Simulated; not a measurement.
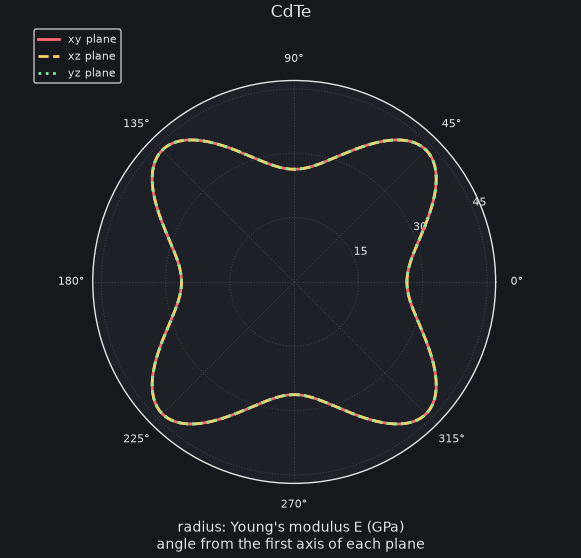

Method: all-electron LAPW DFT, no spin polarisation; elastic constants in Voigt order on the axes of the given cell. Level: LDA.

k mesh 5×5×5; occupations Fermi–Dirac; smearing width 0.05 eV; potentials all electron LAPW, scalar relativistic; wave cutoff 280.2 eV; density cutoff 1121 eV; program settings basis error eV/atom 0.001.

The given structure:
```xyz
2
Lattice="0.0000 3.2050 3.2050 3.2050 0.0000 3.2050 3.2050 3.2050 0.0000" Properties=species:S:1:pos:R:3 pbc="T T T"
Te    4.8075    4.8075    4.8075
Cd    0.0000    0.0000    0.0000
```

**Figure.** Young's modulus as a function of direction in the xy, xz and yz planes for CdTe, space group F-43m (No. 216).

Over all directions E runs from 26 to 56 GPa, a ratio of 2.1. E is 26 GPa along x, y and z alike, and 56 GPa along the body diagonal x + y + z. The Hill averages are K = 46 GPa and G = 15 GPa; K/G = 3.01.

Cost: the LDA elastic-constant run behind this (2 atoms in its input) needed 2.2 min (wall time) on one thread of Arm Neoverse V1, with a peak memory of 0.34 GiB. The host was shared with other jobs. The program was a development build.
